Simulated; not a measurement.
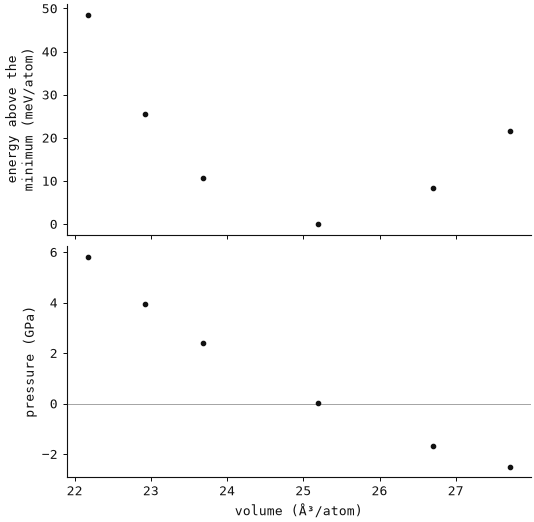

Plotted: energy above the minimum and pressure against volume for MgTl, space group Pm-3m (No. 221).

Cell as given: a = 3.693 Å, b = 3.693 Å, c = 3.693 Å, α = 90.00°, β = 90.00°, γ = 90.00°; 2 atoms.

How it was computed, with an electronic-structure code: third-order Birch-Murnaghan fit to density functional energies at scaled volumes of the given relaxed cell, shape and atoms relaxed at each volume (as far as symmetry leaves them free); energies count from the fitted minimum; plane waves with PAW datasets, Γ-centred k mesh. Level: PBE, no spin polarisation.

- wave cutoff: 420 eV
- k mesh: 12×12×12
- occupations: Gaussian
- smearing width: 0.1 eV

The points at volume 24.437 Å³/atom and 25.949 Å³/atom are left out of the plot. What values does the calculation give there?

```csv
volume (Å³/atom),energy above the minimum (meV/atom),pressure (GPa)
24.437,2.6,1.11
25.949,2.2,-0.89
```

Wall-clock times with 2 atoms in the input, where recorded: PBE single point (7 runs), 3 to 4.1 s each; PBE cell relaxation, 17 s. They ran on one thread of Arm Neoverse V1. The times give a sense of scale, and aren't a controlled comparison. The hosts were shared, and the program was a development build.
